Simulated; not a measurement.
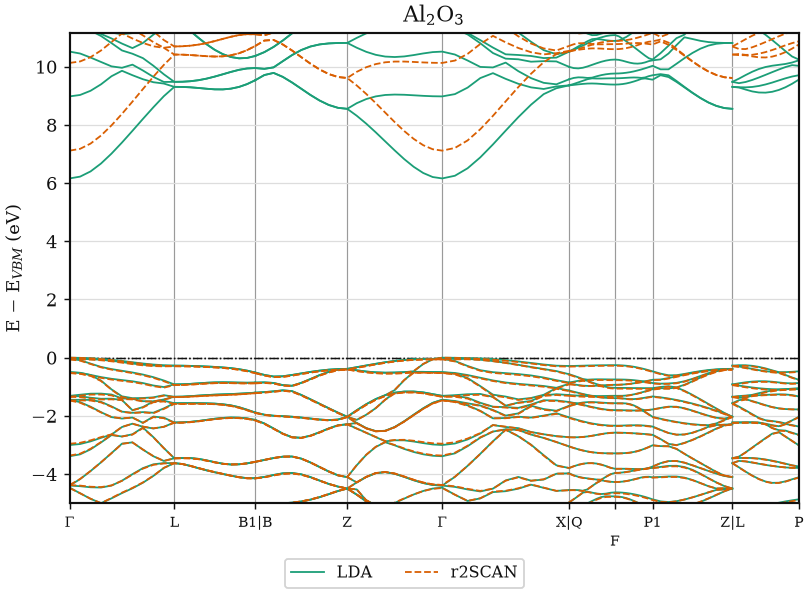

Band structures of corundum-type Al₂O₃, space group R-3c (No. 167), 10 atoms in the primitive cell (a = 4.760 Å, c = 12.996 Å (hexagonal axes)), by two methods on the same cell. Each is counted from its own valence-band top.

> What changes from one method to the other?

LDA gives a gap of 6.16 eV along the path and r2SCAN gives a gap of 7.12 eV along the path. Over the top 3 filled bands the two differ by 0.02 eV on average.

Settings. LDA: built-in PAW, no spin polarisation, no spin-orbit coupling, 7×7×7 k mesh, 420 eV cutoff, Fermi-Dirac smearing of 0.05 eV. r2SCAN: built-in PAW, no spin polarisation, no spin-orbit coupling, 7×7×7 k mesh, 500 eV cutoff, Fermi-Dirac smearing of 0.05 eV.

In reduced coordinates of the cell that was run, L is (0.5, 0, 0), B1 is (0.5, 0.234, −0.234), B is (0.766, 0.5, 0.234), Z is (0.5, 0.5, 0.5), X is (0.367, 0, −0.367), Q is (0.633, 0.367, 0), F is (0.5, 0.5, 0), P1 is (0.633, 0.633, 0.234) and P is (0.766, 0.367, 0.367). The cell is at −5 GPa in LDA and −0 GPa in r2SCAN. The PAW data sets were made with another functional. LDA, GGA and most meta-GGA functionals understate gaps.

Wall time of the runs with 10 atoms in the input: LDA band structure, 7.8 s on 4 threads of Intel Xeon at 2.7 GHz; r2SCAN band structure, 22 s on 4 threads of Intel Xeon at 2.5 GHz (Skylake/Cascade Lake). Each time covers all that its run computed. The hosts were shared, and the program was a development build.
